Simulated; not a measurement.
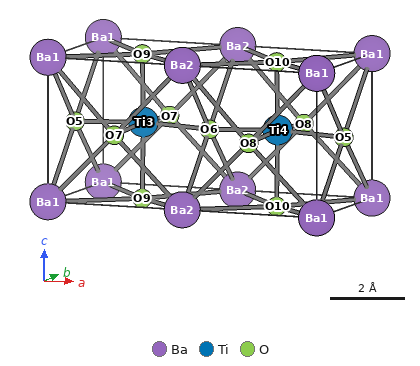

Figure 1. The structure as given in the input (ball-and-stick view of the cell of the calculation, seen slightly off an axis; atoms are numbered from 1 in the order of the input).

**Geometry relaxation, with input and output: BaTiO$_{3}$ (part 1 of 2)**

The run: geometry relaxation of BaTiO$_{3}$ (Amm2, 10 atoms in the cell). Method and program: DFT with r2SCAN, PAW plane waves, spin-polarised.

The structure derives from an entry of the Crystallography Open Database. Figures and captions count atoms from 1; the log counts them from 0 in places.

Log:
```
Warning: output.stress: scf.convergence.dr2_threshold = 1e-7 eV (the SCF's general default) is looser than the 1e-9 eV advised for a printed stress (1e-10 eV for each atom of the cell: 10). What an SCF threshold leaves in a stress goes as its square root, and in the free energy as the threshold itself, and one threshold admits the most on a small cell: of the crystals measured, under no hybrid functional and no lock of the moments, on runs that ended without the residual-converged pass, on stresses that held no estimate of that error, the worst erred by over 100 MPa in a component at 1e-7 eV an atom and by under 5 at 1e-10. Every solve of this run answers to scf.convergence.dr2_threshold, and the tensor of one is reported: a single SCF on the reported geometry and on this run's grids (its basis.xc_grid and basis.ecutrho_ratio typed), with scf.convergence.dr2_threshold at 1e-9 eV or tighter, prints it and tightens no other solve. Else set scf.convergence.dr2_threshold to 1e-9 eV or tighter. The threshold is an SCF's pass mark: one that does not reach it within its budget of iterations ends unconverged, or closes short of it on a stop that the run arms, and scf.convergence.dr2_threshold's page says what that costs each kind of run
band count auto-derived: 52 (N_el = 80.0; filled up to band 40; 50 by the electrons, moments and atoms)
Engine: dft, aarch64-unknown-linux-gnu
Pseudopotentials: kind: paw
Pseudopotential: Ba, paw, valence charge 10, recommended cutoff 500 eV (meta_gga), Ba.paw
Pseudopotential: Ti, paw, valence charge 12, recommended cutoff 500 eV (meta_gga), Ti.paw
Pseudopotential: O, paw, valence charge 6, recommended cutoff 500 eV (meta_gga), O.paw
Functional definition: r2SCAN
  parameter k0 = 0.174
  parameter k1 = 0.065
  parameter a1 = 4.9479
  exchange = r2scan_x(k0 = k0, k1 = k1, a1 = a1)
  correlation = r2scan_c
Crystal: 10 atoms, lattice volume = 124.405 Å³
Basis set: ecut = 500 eV, 3153 PW (Γ), exchange–correlation on 240×120×120 points (64 copies of the dense FFT grid, shifted against one another)
Bands: 52, of which v1, the nominal top of the filled ones, is band 40 counted from 1 (39 counted from 0)
Symmetry: 8 space group operations
Space group: Amm2 (ITA 38), of the structure as read, at distance tolerance 5.0e-5 Å
k-points: 18 of 75 (time reversal used)
Non-local potential: Ba, projectors of the file, l = 0: 3, l = 1: 2, l = 2: 2, l = 3: 2
Non-local potential: Ti, projectors of the file, l = 0: 3, l = 1: 2, l = 2: 3, l = 3: 1
Non-local potential: O, projectors of the file, l = 0: 2, l = 1: 2, l = 2: 1
PAW form: soft (Blöchl's): semilocal exchange-correlation on the pseudo side does not see the compensation charge
PAW frozen core: Ba, regenerated for the run's functional (the file was generated under x = pbe(κ = 0.804, μ = 0.2195149727645171), c = pbe(β = 0.06672455060314922))
PAW frozen core: Ti, regenerated for the run's functional (the file was generated under x = pbe(κ = 0.804, μ = 0.2195149727645171), c = pbe(β = 0.06672455060314922))
PAW frozen core: O, regenerated for the run's functional (the file was generated under x = pbe(κ = 0.804, μ = 0.2195149727645171), c = pbe(β = 0.06672455060314922))
PAW one-centre angular grid: Ba, 302 points (default); XC on 160 Gauss nodes
PAW one-centre angular grid: Ti, 590 points (default); XC on 160 Gauss nodes
PAW one-centre angular grid: O, 302 points (default); XC on 160 Gauss nodes
Initial density: read from a saved state, or passed on in memory by an earlier SCF of this step, an earlier step, the calling program or the single point that the run made first
Initial wavefunctions: pseudopotential atomic-orbital guess
Functional: x = r2scan, c = r2scan; τ floored in thin density (d = 2e-4 eV/Å³)
iter 1 solved again at ethr=1.60e-6 eV; its pass at ethr=3.10e-3 eV (dr2=1.28e-3 eV) is discarded
SCF iter   1: F=-20367.563467 eV  HF=-20367.540304 eV  |F-HF|=2.32e-2  |Δ(HF+E_count)|=         —  Δρ=1.87e-3 (↑1.87e-3 ↓1.87e-3)  dr2=1.51e-3  dr2_τ=1.45e-3  dr2_m=0.00e0  M=0.000 μB ∫|m|=0.000 μB  β_m=0.30  ethr=1.60e-6  ⟨swp⟩=3.9  Hψ=5937  notcnv=0
preconditioner: auto → Resta (q_TF=auto, 2.535 Å⁻¹)  ε∞=5.0  [insulator: Δε(μ)=2.536 eV  Ē_g=13.341 eV  σ=0.011 eV  W_gap=1.00  n_scr=38 (ndim 8)  ℏωp=26.6 eV  f_vac=0.000  D(μ)=0.00/eV (n_scr^D=0)  ε∞_Penn≈5.0]
spin=Collinear: Resta preconditioning applied to the charge; magnetization (m = ρ↑ − ρ↓) channel mixes plain (no charge-response kernel on spin).
SCF iter   2: F=-20367.564491 eV  HF=-20367.559127 eV  |F-HF|=5.36e-3  |Δ(HF+E_count)|=   1.88e-2  Δρ=1.34e-3 (↑1.34e-3 ↓1.34e-3)  dr2=6.04e-4  dr2_τ=4.00e-4  dr2_m=0.00e0  M=0.000 μB ∫|m|=0.000 μB  β_m=0.48  ethr=1.60e-6  ⟨swp⟩=2.0  Hψ=1944  notcnv=0
SCF iter   3: F=-20367.564658 eV  HF=-20367.563427 eV  |F-HF|=1.23e-3  |Δ(HF+E_count)|=   4.30e-3  Δρ=6.38e-4 (↑6.38e-4 ↓6.38e-4)  dr2=1.58e-4  dr2_τ=9.03e-5  dr2_m=0.00e0  M=0.000 μB ∫|m|=0.000 μB  β_m=0.63  ethr=7.55e-7  ⟨swp⟩=2.0  Hψ=1907  notcnv=0
SCF iter   4: F=-20367.564736 eV  HF=-20367.564739 eV  |F-HF|=2.91e-6  |Δ(HF+E_count)|=   1.31e-3  Δρ=3.84e-5 (↑3.84e-5 ↓3.84e-5)  dr2=5.53e-6  dr2_τ=2.68e-7  dr2_m=0.00e0  M=0.000 μB ∫|m|=0.000 μB  β_m=0.73  ethr=1.98e-7  ⟨swp⟩=2.0  Hψ=1943  notcnv=0
SCF iter   5: F=-20367.564728 eV  HF=-20367.564728 eV  |F-HF|=4.85e-8  |Δ(HF+E_count)|=   1.03e-5  Δρ=1.16e-5 (↑1.16e-5 ↓1.16e-5)  dr2=3.67e-7  dr2_τ=1.74e-8  dr2_m=0.00e0  M=0.000 μB ∫|m|=0.000 μB  β_m=0.82  ethr=6.91e-9  ⟨swp⟩=2.0  Hψ=1481  notcnv=0
SCF iter   6: F=-20367.564728 eV  HF=-20367.564729 eV  |F-HF|=1.23e-7  |Δ(HF+E_count)|=   1.33e-7  Δρ=5.70e-6 (↑5.70e-6 ↓5.70e-6)  dr2=1.58e-7  dr2_τ=5.04e-9  dr2_m=0.00e0  M=0.000 μB ∫|m|=0.000 μB  β_m=0.72  ethr=1.25e-10  ⟨swp⟩=8.9  Hψ=5926  notcnv=0
SCF iter   7: F=-20367.564729 eV  HF=-20367.564729 eV  |F-HF|=1.98e-8  |Δ(HF+E_count)|=   1.77e-8  Δρ=2.12e-6 (↑2.12e-6 ↓2.12e-6)  dr2=2.75e-8  dr2_τ=4.30e-10  dr2_m=0.00e0  M=0.000 μB ∫|m|=0.000 μB  ethr=1.25e-10  ⟨swp⟩=7.0  Hψ=4810  notcnv=0
SCF 1 converged in 7 iterations: F = -20367.564729 eV  dr2 = 2.75e-8
  greatest PAW one-centre occupation: 1.000 electrons in one spin orbital (limit 2), on the Ti atom at site 3 (counted from 0), in its partial waves of l = 1
relax step   1: F+E_penalty+E_count = -20367.56472857 eV  Δ(F+E_penalty+E_count) = +0.000e0 eV  max|allowed force component| = 3.845e-2 eV/Å  Δτ_max = 0.0000 Å  (7 SCF iters, accepted)
Initial density: handed on by an earlier stage of this run
Initial wavefunctions: those handed on with the density
iter 1 solved again at ethr=1.29e-6 eV; its pass at ethr=3.10e-3 eV (dr2=1.03e-3 eV) is discarded
SCF iter   1: F=-20367.563679 eV  HF=-20367.562395 eV  |F-HF|=1.28e-3  |Δ(HF+E_count)|=         —  Δρ=3.68e-4 (↑3.68e-4 ↓3.68e-4)  dr2=9.79e-4  dr2_τ=1.29e-3  dr2_m=0.00e0  M=0.000 μB ∫|m|=0.000 μB  β_m=0.30  ethr=1.29e-6  ⟨swp⟩=2.0  Hψ=2939  notcnv=0  defer=102
preconditioner: auto → Resta (q_TF=auto, 2.535 Å⁻¹)  ε∞=5.0  [insulator: Δε(μ)=2.523 eV  Ē_g=13.331 eV  σ=0.011 eV  W_gap=1.00  n_scr=38 (ndim 8)  ℏωp=26.6 eV  f_vac=0.000  D(μ)=0.00/eV (n_scr^D=0)  ε∞_Penn≈5.0]
spin=Collinear: Resta preconditioning applied to the charge; magnetization (m = ρ↑ − ρ↓) channel mixes plain (no charge-response kernel on spin).
SCF iter   2: F=-20367.563956 eV  HF=-20367.564241 eV  |F-HF|=2.84e-4  |Δ(HF+E_count)|=   1.85e-3  Δρ=2.58e-4 (↑2.58e-4 ↓2.58e-4)  dr2=4.76e-4  dr2_τ=3.17e-6  dr2_m=0.00e0  M=0.000 μB ∫|m|=0.000 μB  β_m=0.63  ethr=1.22e-6  ⟨swp⟩=2.0  Hψ=1600  notcnv=0  defer=102
SCF iter   3: F=-20367.564081 eV  HF=-20367.564112 eV  |F-HF|=3.09e-5  |Δ(HF+E_count)|=   1.29e-4  Δρ=1.10e-4 (↑1.10e-4 ↓1.10e-4)  dr2=6.52e-5  dr2_τ=2.05e-6  dr2_m=0.00e0  M=0.000 μB ∫|m|=0.000 μB  β_m=0.54  ethr=5.95e-7  ⟨swp⟩=2.0  Hψ=1338  notcnv=0  defer=102
SCF iter   4: F=-20367.564116 eV  HF=-20367.564112 eV  |F-HF|=4.60e-6  |Δ(HF+E_count)|=   2.38e-7  Δρ=4.05e-5 (↑4.05e-5 ↓4.05e-5)  dr2=6.87e-6  dr2_τ=2.17e-7  dr2_m=0.00e0  M=0.000 μB ∫|m|=0.000 μB  β_m=0.67  ethr=8.14e-8  ⟨swp⟩=2.2  Hψ=1186  notcnv=0  defer=102
SCF iter   5: F=-20367.564118 eV  HF=-20367.564117 eV  |F-HF|=3.06e-7  |Δ(HF+E_count)|=   5.61e-6  Δρ=1.58e-5 (↑1.58e-5 ↓1.58e-5)  dr2=6.93e-7  dr2_τ=2.78e-8  dr2_m=0.00e0  M=0.000 μB ∫|m|=0.000 μB  β_m=0.78  ethr=8.59e-9  ⟨swp⟩=2.0  Hψ=1408  notcnv=0  defer=102
SCF iter   6: F=-20367.564118 eV  HF=-20367.564118 eV  |F-HF|=3.21e-8  |Δ(HF+E_count)|=   4.37e-7  Δρ=4.84e-6 (↑4.84e-6 ↓4.84e-6)  dr2=7.39e-8  dr2_τ=3.33e-9  dr2_m=0.00e0  M=0.000 μB ∫|m|=0.000 μB  ethr=1.25e-10  ⟨swp⟩=12.0  Hψ=6962  notcnv=0
SCF 2 converged in 6 iterations: F = -20367.564118 eV  dr2 = 7.39e-8
relax step   2: F+E_penalty+E_count = -20367.56411770 eV  Δ(F+E_penalty+E_count) = +6.109e-4 eV  max|allowed force component| = 7.524e-2 eV/Å  Δτ_max = 0.0101 Å  (6 SCF iters, rejected (line search))
SCF iter   1: F=-20367.564663 eV  HF=-20367.564014 eV  |F-HF|=6.48e-4  |Δ(HF+E_count)|=         —  Δρ=2.57e-4 (↑2.57e-4 ↓2.57e-4)  dr2=4.99e-4  dr2_τ=5.88e-4  dr2_m=0.00e0  M=0.000 μB ∫|m|=0.000 μB  β_m=0.30  ethr=6.15e-6  ⟨swp⟩=3.1  Hψ=2034  notcnv=0  defer=102
preconditioner: auto → Resta (q_TF=auto, 2.535 Å⁻¹)  ε∞=5.0  [insulator: Δε(μ)=2.526 eV  Ē_g=13.333 eV  σ=0.011 eV  W_gap=1.00  n_scr=38 (ndim 8)  ℏωp=26.6 eV  f_vac=0.000  D(μ)=0.00/eV (n_scr^D=0)  ε∞_Penn≈5.0]
spin=Collinear: Resta preconditioning applied to the charge; magnetization (m = ρ↑ − ρ↓) channel mixes plain (no charge-response kernel on spin).
SCF iter   2: F=-20367.564804 eV  HF=-20367.564951 eV  |F-HF|=1.47e-4  |Δ(HF+E_count)|=   9.37e-4  Δρ=1.80e-4 (↑1.80e-4 ↓1.80e-4)  dr2=2.44e-4  dr2_τ=1.56e-6  dr2_m=0.00e0  M=0.000 μB ∫|m|=0.000 μB  β_m=0.64  ethr=6.23e-7  ⟨swp⟩=2.0  Hψ=1706  notcnv=0  defer=102
SCF iter   3: F=-20367.564868 eV  HF=-20367.564880 eV  |F-HF|=1.13e-5  |Δ(HF+E_count)|=   7.10e-5  Δρ=7.30e-5 (↑7.30e-5 ↓7.30e-5)  dr2=2.89e-5  dr2_τ=9.52e-7  dr2_m=0.00e0  M=0.000 μB ∫|m|=0.000 μB  β_m=0.55  ethr=3.05e-7  ⟨swp⟩=2.0  Hψ=1338  notcnv=0  defer=102
SCF iter   4: F=-20367.564895 eV  HF=-20367.564893 eV  |F-HF|=2.36e-6  |Δ(HF+E_count)|=   1.29e-5  Δρ=2.88e-5 (↑2.88e-5 ↓2.88e-5)  dr2=3.50e-6  dr2_τ=1.23e-7  dr2_m=0.00e0  M=0.000 μB ∫|m|=0.000 μB  β_m=0.67  ethr=3.61e-8  ⟨swp⟩=2.1  Hψ=1132  notcnv=0  defer=102
SCF iter   5: F=-20367.564896 eV  HF=-20367.564895 eV  |F-HF|=1.87e-7  |Δ(HF+E_count)|=   2.87e-6  Δρ=1.18e-5 (↑1.18e-5 ↓1.18e-5)  dr2=3.94e-7  dr2_τ=1.51e-8  dr2_m=0.00e0  M=0.000 μB ∫|m|=0.000 μB  β_m=0.79  ethr=4.37e-9  ⟨swp⟩=2.0  Hψ=1408  notcnv=0  defer=102
SCF iter   6: F=-20367.564896 eV  HF=-20367.564896 eV  |F-HF|=6.55e-10  |Δ(HF+E_count)|=   2.60e-7  Δρ=2.55e-6 (↑2.55e-6 ↓2.55e-6)  dr2=1.73e-8  dr2_τ=7.66e-10  dr2_m=0.00e0  M=0.000 μB ∫|m|=0.000 μB  ethr=1.25e-10  ⟨swp⟩=13.3  Hψ=6013  notcnv=0
SCF 3 converged in 6 iterations: F = -20367.564896 eV  dr2 = 1.73e-8
relax step   3: F+E_penalty+E_count = -20367.56489571 eV  Δ(F+E_penalty+E_count) = -1.671e-4 eV  max|allowed force component| = 1.763e-2 eV/Å  Δτ_max = 0.0027 Å  (6 SCF iters, accepted)
SCF iter   1: F=-20367.564914 eV  HF=-20367.564911 eV  |F-HF|=3.46e-6  |Δ(HF+E_count)|=         —  Δρ=2.26e-5 (↑2.26e-5 ↓2.26e-5)  dr2=1.41e-6  dr2_τ=9.57e-6  dr2_m=0.00e0  M=0.000 μB ∫|m|=0.000 μB  β_m=0.30  ethr=3.57e-8  ⟨swp⟩=2.0  Hψ=1757  notcnv=0  defer=15
spin=Collinear: Resta preconditioning applied to the charge; magnetization (m = ρ↑ − ρ↓) channel mixes plain (no charge-response kernel on spin).
SCF iter   2: F=-20367.564915 eV  HF=-20367.564915 eV  |F-HF|=8.67e-8  |Δ(HF+E_count)|=   4.19e-6  Δρ=1.44e-5 (↑1.44e-5 ↓1.44e-5)  dr2=5.16e-7  dr2_τ=1.40e-8  dr2_m=0.00e0  M=0.000 μB ∫|m|=0.000 μB  β_m=0.47  ethr=1.76e-9  ⟨swp⟩=2.0  Hψ=1800  notcnv=0  defer=15
SCF iter   3: F=-20367.564915 eV  HF=-20367.564915 eV  |F-HF|=1.49e-8  |Δ(HF+E_count)|=   2.72e-8  Δρ=6.71e-6 (↑6.71e-6 ↓6.71e-6)  dr2=1.38e-7  dr2_τ=5.72e-9  dr2_m=0.00e0  M=0.000 μB ∫|m|=0.000 μB  β_m=0.51  ethr=6.45e-10  ⟨swp⟩=2.0  Hψ=1113  notcnv=0  defer=15
SCF iter   4: F=-20367.564915 eV  HF=-20367.564915 eV  |F-HF|=8.09e-9  |Δ(HF+E_count)|=   1.85e-8  Δρ=1.89e-6 (↑1.89e-6 ↓1.89e-6)  dr2=9.00e-9  dr2_τ=3.61e-10  dr2_m=0.00e0  M=0.000 μB ∫|m|=0.000 μB  ethr=1.25e-10  ⟨swp⟩=10.0  Hψ=5436  notcnv=0
SCF 4 converged in 4 iterations: F = -20367.564915 eV  dr2 = 9.00e-9
relax step   4: F+E_penalty+E_count = -20367.56491482 eV  Δ(F+E_penalty+E_count) = -1.912e-5 eV  max|allowed force component| = 1.536e-2 eV/Å  Δτ_max = 0.0005 Å  (4 SCF iters, accepted)
SCF iter   1: F=-20367.564929 eV  HF=-20367.564823 eV  |F-HF|=1.06e-4  |Δ(HF+E_count)|=         —  Δρ=1.45e-4 (↑1.45e-4 ↓1.45e-4)  dr2=8.84e-5  dr2_τ=2.16e-4  dr2_m=0.00e0  M=0.000 μB ∫|m|=0.000 μB  β_m=0.30  ethr=3.51e-7  ⟨swp⟩=2.0  Hψ=2089  notcnv=0  defer=102
preconditioner: auto → Resta (q_TF=auto, 2.535 Å⁻¹)  ε∞=5.0  [insulator: Δε(μ)=2.531 eV  Ē_g=13.335 eV  σ=0.011 eV  W_gap=1.00  n_scr=38 (ndim 8)  ℏωp=26.6 eV  f_vac=0.000  D(μ)=0.00/eV (n_scr^D=0)  ε∞_Penn≈5.0]
spin=Collinear: Resta preconditioning applied to the charge; magnetization (m = ρ↑ − ρ↓) channel mixes plain (no charge-response kernel on spin).
SCF iter   2: F=-20367.564963 eV  HF=-20367.564974 eV  |F-HF|=1.05e-5  |Δ(HF+E_count)|=   1.51e-4  Δρ=8.77e-5 (↑8.77e-5 ↓8.77e-5)  dr2=2.65e-5  dr2_τ=5.85e-7  dr2_m=0.00e0  M=0.000 μB ∫|m|=0.000 μB  β_m=0.42  ethr=1.11e-7  ⟨swp⟩=2.0  Hψ=1704  notcnv=0  defer=102
SCF iter   3: F=-20367.564968 eV  HF=-20367.564970 eV  |F-HF|=2.02e-6  |Δ(HF+E_count)|=   3.99e-6  Δρ=4.35e-5 (↑4.35e-5 ↓4.35e-5)  dr2=7.17e-6  dr2_τ=2.14e-7  dr2_m=0.00e0  M=0.000 μB ∫|m|=0.000 μB  β_m=0.50  ethr=3.31e-8  ⟨swp⟩=2.5  Hψ=1277  notcnv=0  defer=102
SCF iter   4: F=-20367.564970 eV  HF=-20367.564969 eV  |F-HF|=1.30e-7  |Δ(HF+E_count)|=   1.95e-7  Δρ=1.21e-5 (↑1.21e-5 ↓1.21e-5)  dr2=4.05e-7  dr2_τ=1.11e-8  dr2_m=0.00e0  M=0.000 μB ∫|m|=0.000 μB  β_m=0.67  ethr=8.96e-9  ⟨swp⟩=2.0  Hψ=1301  notcnv=0  defer=102
SCF iter   5: F=-20367.564970 eV  HF=-20367.564970 eV  |F-HF|=4.17e-9  |Δ(HF+E_count)|=   1.91e-7  Δρ=3.72e-6 (↑3.72e-6 ↓3.72e-6)  dr2=4.40e-8  dr2_τ=1.88e-9  dr2_m=0.00e0  M=0.000 μB ∫|m|=0.000 μB  ethr=1.25e-10  ⟨swp⟩=11.8  Hψ=5955  notcnv=0
SCF 5 converged in 5 iterations: F = -20367.564970 eV  dr2 = 4.40e-8
relax step   5: F+E_penalty+E_count = -20367.56496961 eV  Δ(F+E_penalty+E_count) = -5.478e-5 eV  max|allowed force component| = 5.437e-3 eV/Å  Δτ_max = 0.0017 Å  (5 SCF iters, accepted)
iter 1 solved again at ethr=5.53e-11 eV; its pass at ethr=3.10e-3 eV (dr2=4.42e-8 eV) is discarded
SCF iter   1: F=-20367.564970 eV  HF=-20367.564970 eV  |F-HF|=4.16e-9  |Δ(HF+E_count)|=         —  Δρ=3.72e-6 (↑3.72e-6 ↓3.72e-6)  dr2=4.40e-8  dr2_τ=1.88e-9  dr2_m=0.00e0  M=0.000 μB ∫|m|=0.000 μB  β_m=0.30  ethr=5.53e-11  ⟨swp⟩=1.0  Hψ=2682  notcnv=0
preconditioner: auto → Resta (q_TF=auto, 2.535 Å⁻¹)  ε∞=5.0  [insulator: Δε(μ)=2.534 eV  Ē_g=13.338 eV  σ=0.011 eV  W_gap=1.00  n_scr=38 (ndim 8)  ℏωp=26.6 eV  f_vac=0.000  D(μ)=0.00/eV (n_scr^D=0)  ε∞_Penn≈5.0]
spin=Collinear: Resta preconditioning applied to the charge; magnetization (m = ρ↑ − ρ↓) channel mixes plain (no charge-response kernel on spin).
SCF iter   2: F=-20367.564970 eV  HF=-20367.564970 eV  |F-HF|=6.59e-9  |Δ(HF+E_count)|=  1.35e-10  Δρ=2.29e-6 (↑2.29e-6 ↓2.29e-6)  dr2=1.72e-8  dr2_τ=4.01e-10  dr2_m=0.00e0  M=0.000 μB ∫|m|=0.000 μB  ethr=5.50e-11  ⟨swp⟩=6.7  Hψ=4455  notcnv=0
SCF 6 converged in 2 iterations: F = -20367.564970 eV  dr2 = 1.72e-8
```

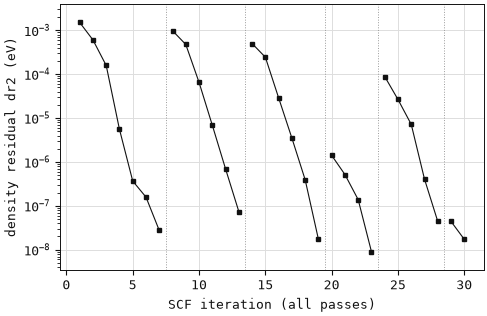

Figure 2. Convergence of the self-consistent field: density residual dr2 against the SCF iteration. Dotted lines part the SCF passes that the log prints in full.

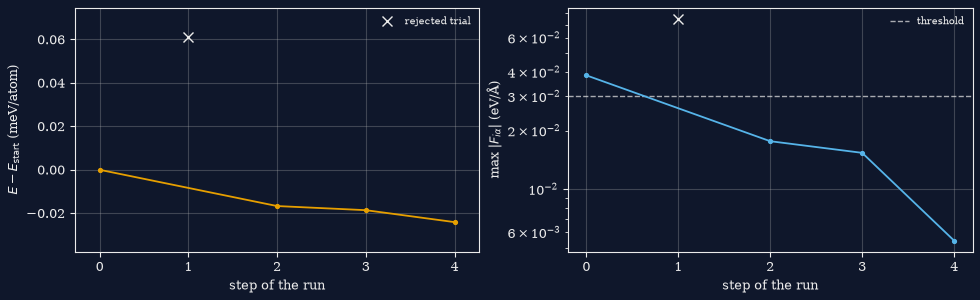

Figure 3. Progress of the relaxation, step by step (the first geometry is step 0 here and step 1 in the log). No atom moves by more than 0.005 Å. The lattice vectors keep their values. The space group stays Amm2 (No. 38). After 4 geometry steps the energy has fallen by next to nothing (0.0 meV per atom). Largest force component: 0.038 eV/Å at the start, 0.0054 eV/Å at the end. The line search rejected the trial step at point 1 (counted from 0) and went back.

```
SCF converged after 2 iterations
Magnetization: 0.0000 μB (40.0000 up, 40.0000 down)
Absolute magnetization: 0.0000 μB (∫|ρ↑−ρ↓|)
Spin contamination: 0.0000 ħ² per cell (⟨S²⟩ above its minimum at these occupations)
Per-site moments (μB) at R_I (Å): [(0.0, 1.1357133338100456), (0.0, 1.1357133338100456), (0.0, 0.7758673677351301), (0.0, 0.7758673677351301), (0.0, 0.8155325276096885), (0.0, 0.815532527609689), (0.0, 0.7758673677351301), (0.0, 0.7758673677351301), (0.0, 0.7758673677351301), (0.0, 0.7758673677351301)]
Free energy (F): -20367.564970 eV
Harris-Foulkes:  -20367.564970 eV  (|F-HF|=6.59e-9)
Internal energy: -20367.564970 eV  (E = F + TS)
E sigma→0 (E₀):  -20367.564970 eV
Fermi energy:    11.614458 eV
```

The run behind this (10 atoms in its input) took 2.5 min (wall time) on 2 threads of Arm Neoverse V1. Launch command: `dft run input.yaml --threads 2 --pin off --max-ram 4096MiB --backend cpu --events-out ev --progress --plain --runs-dir out`. The host was shared with other jobs. The program was a development build.
